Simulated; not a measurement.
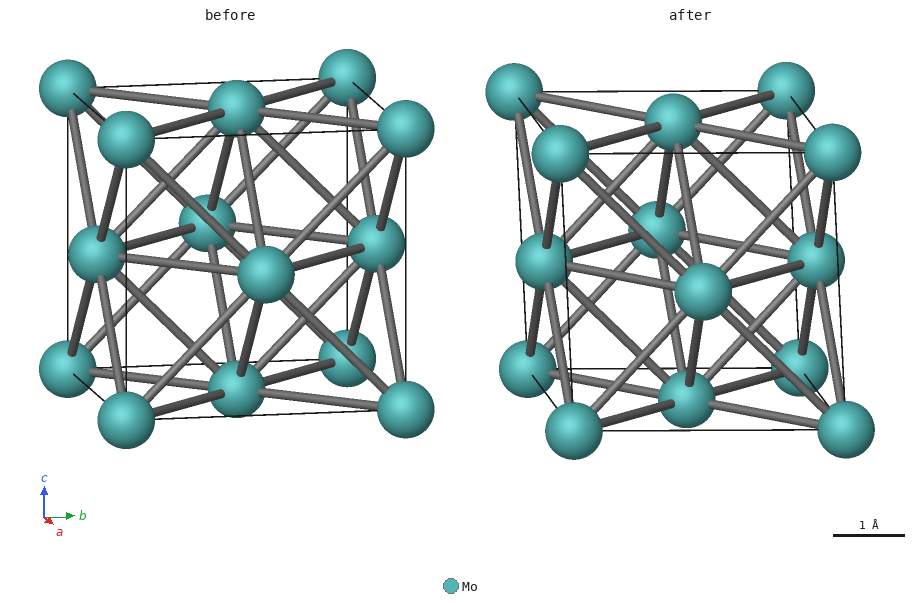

Left: a symmetric starting cell of Mo. Right: the same structure after one change, at the same scale. Style: ball-and-stick. Shown: the conventional cell (4 times the calculation's cell), slightly off an axis. Lengths and directions refer to the drawn axes.

The calculation used an electronic-structure code, DFT PBE, scalar-relativistic, plane waves, PAW. Settings: plane-wave cutoff 420 eV; k-point mesh 15 × 15 × 15; occupations gaussian; smearing width 0.1 eV; no spin polarisation.

Which change leads from the left to the right?

The cell is strained by −9.8 % along [1 1 1] and +2.2 % across it (volume −5.9 %), the atoms keeping their fractional coordinates. No relaxation follows. The starting cell wasn't computed here and needn't be at equilibrium, so the pressure needn't be due to the change alone.

What does the change do?

The pressure is 12.8 GPa (not all of it need come from the change, since the unchanged cell can be under pressure at this level too). The principal stresses (compression positive) are 8.1 GPa along [1 1 1] and 15.2 GPa across it. All forces vanish by symmetry. Among the bonded contacts that change: Mo–Mo 2.850 → 2.688 to 2.911 Å. The space group (tolerance 0.01 Å) goes from Fm-3m (No. 225) to R-3m (No. 166).

Cost: the PBE single point behind this took 1.7 s (wall time) on one thread (processor not recorded). The program was a development build.
